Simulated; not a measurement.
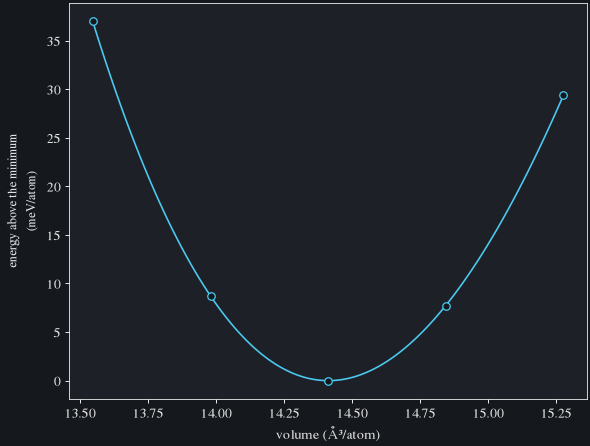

Plotted: energy above the minimum against volume for AlPt, space group Pm-3m (No. 221).

Structure:
```yaml
crystal:
  lattice:
    - [3.06609, 0.00000, 0.00000]
    - [0.00000, 3.06609, 0.00000]
    - [0.00000, 0.00000, 3.06609]
  atoms:
    - { symbol: Al, position: [0.00000, 0.00000, 0.00000] }
    - { symbol: Pt, position: [0.50000, 0.50000, 0.50000] }
```

Calculation: third-order Birch-Murnaghan fit to density functional energies at scaled volumes of the given relaxed cell, shape and atoms relaxed at each volume (as far as symmetry leaves them free); energies count from the fitted minimum; plane waves with PAW datasets, Γ-centred k mesh. Level: r2SCAN, no spin polarisation.

wave cutoff 500 eV; k mesh 14×14×14; occupations Gaussian; smearing width 0.1 eV.

From this curve and the settings, what does the calculation give for the pressure at the same points?

The pressure falls from 14.51 GPa at volume 13.547 Å³/atom to −10.33 GPa at 15.277 Å³/atom, and changes sign near 14.41 Å³/atom.

```json
{"volume (Å³/atom)": "13.547", "pressure (GPa)": "14.51"}
{"volume (Å³/atom)": "13.980", "pressure (GPa)": "6.63"}
{"volume (Å³/atom)": "14.412", "pressure (GPa)": "0.00"}
{"volume (Å³/atom)": "14.844", "pressure (GPa)": "-5.60"}
{"volume (Å³/atom)": "15.277", "pressure (GPa)": "-10.33"}
```

Wall times with 2 atoms in the input, where recorded: r2SCAN single point (4 runs), 6.3 to 6.5 s each; r2SCAN cell relaxation, 36 s. They ran on one thread of Arm Neoverse V1. The times give a sense of scale, and aren't a controlled comparison. The hosts were shared, so the times are rough. The program was a development build.
